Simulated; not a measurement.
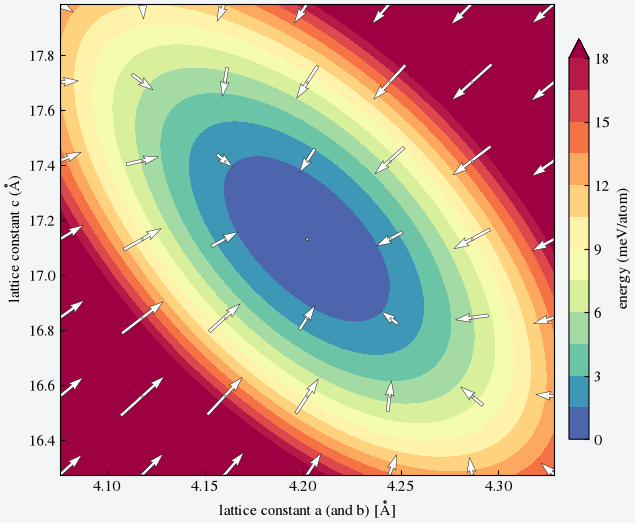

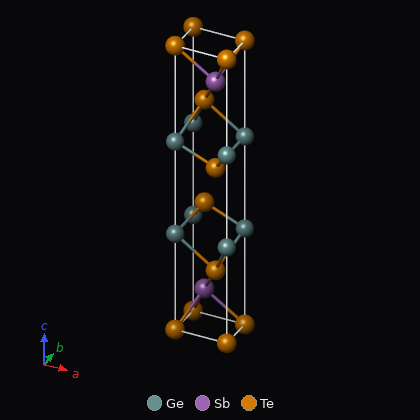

Energy landscape of Ge₂Sb₂Te₅ (P-3m1, No. 164; 9 atoms in the cell). The energy is mapped over the lattice constants a and c of the conventional cell. Coordinates scanned: (1) lattice constant a (and b); (2) lattice constant c. Nothing is relaxed (fractional coordinates fixed). The scan uses a 7 × 7 grid. Points are written as (first, second). All energies are given in meV/atom relative to the lowest grid point. 17 points of the grid have a gap on the k-mesh. These are results of DFT PBEsol, scalar-relativistic, plane waves, PAW, not measurements. Settings: cutoff 420 eV, k-mesh 9×9×2 in the order of the run's cell vectors, gaussian smearing 0.03 eV, no spin polarisation.

Drawn: filled contours, dots at the grid points, arrows along the force (downhill), their lengths compressed, one colour for all values above the top of the scale. Between grid points the surface is interpolated. The second picture is the structure at the lowest point

**What does the map say about the system?**

The lowest grid point is at (4.202 Å, 17.130 Å). It is the only kind of minimum in the scanned range. The highest grid point, (4.076 Å, 16.274 Å), lies 69.7 meV/atom above the lowest. Round the minimum the valley is strongly tilted: raising lattice constant a (and b) shifts the best value of lattice constant c downwards (coupling k₁₂/√(k₁₁k₂₂) about 0.6).

The values on the grid:

```csv
"lattice constant c ↓, lattice constant a (and b) →",4.076,4.118,4.160,4.202,4.244,4.286,4.328
17.987,13.1,10.6,12.1,17.5,26.4,38.9,54.8
17.701,11.8,6.3,5.2,8.0,14.8,25.4,39.7
17.416,14.2,5.8,1.7,2.1,6.7,15.3,27.7
17.130,21.0,9.2,2.3,0.0,2.2,8.7,19.1
16.845,32.3,17.1,7.1,2.1,1.8,5.9,14.0
16.559,48.3,29.6,16.4,8.5,5.5,7.0,12.8
16.274,69.7,47.3,30.8,19.6,13.7,12.4,15.5
```

Each point was launched as `dft run input.yaml --threads 2 --pin off --max-ram 4096MiB --backend cpu --events-out ev --progress --plain --runs-dir out`. The whole map (49 points run) took 26 min on 2 threads of Arm Neoverse N1, with other jobs on the host.

PAW datasets: the set soft_1.
